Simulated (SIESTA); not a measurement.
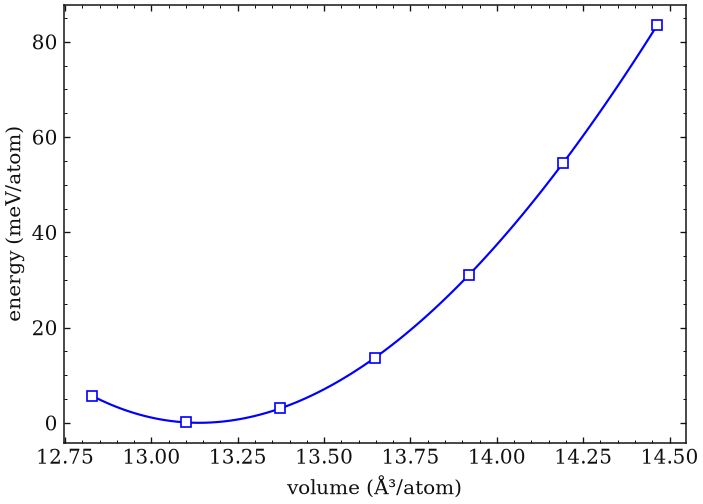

The plot gives the computed energy against volume for Si₂W, space group P6_222 (No. 180).

Cell as given: a = 4.617 Å, b = 4.617 Å, c = 6.653 Å, α = 90.00°, β = 90.00°, γ = 120.00°; 9 atoms.

Calculation (SIESTA 5.4.2): DFT in numerical atomic orbitals with pseudopotentials, no spin polarisation; energies at scaled volumes of the given cell, shape and fractions fixed, counted from the fit's minimum, third-order Birch-Murnaghan fit. Level: LDA.

k mesh 5×5×3; occupations Fermi–Dirac; smearing width 0.05 eV; potentials PseudoDojo 0.4 standard, converted to PSML, two zetas on semicore shells; program settings basis DZP, mesh cutoff 800 Ry.

This calculation gives: equilibrium volume 13.14 Å³/atom and bulk modulus 238 GPa.

Now the level changes from LDA to PBEsol. Predict the effect.

The equilibrium volume rises from 13.14 to 13.39 Å³/atom (+1.9 %) and the bulk modulus falls from 238 to 231 GPa (−2.9 %).

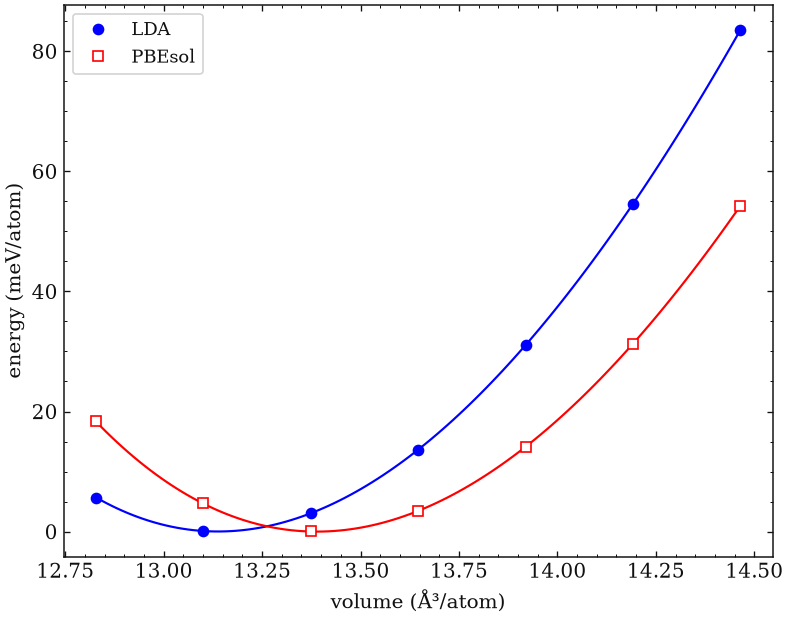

The two results together.

For both, limits of the calculation: mulliken charges mean little with such far-reaching orbitals; short basis over semicore shells; the atomic fractions, and in a volume scan the shape, are frozen while scaling, which makes layered, chain and framework solids too stiff.

V0 and the bulk modulus come from third-order Birch–Murnaghan fits.

Wall-clock times with 9 atoms in the input: LDA single point (7 runs), 3.8 to 4.8 min each; PBEsol single point (7 runs), 4.1 to 4.9 min each; LDA equation of state, 30 min; PBEsol equation of state, 31 min. They ran on one thread of Arm Neoverse V2. Each time covers all that its run computed. The hosts were shared, so the times are rough.
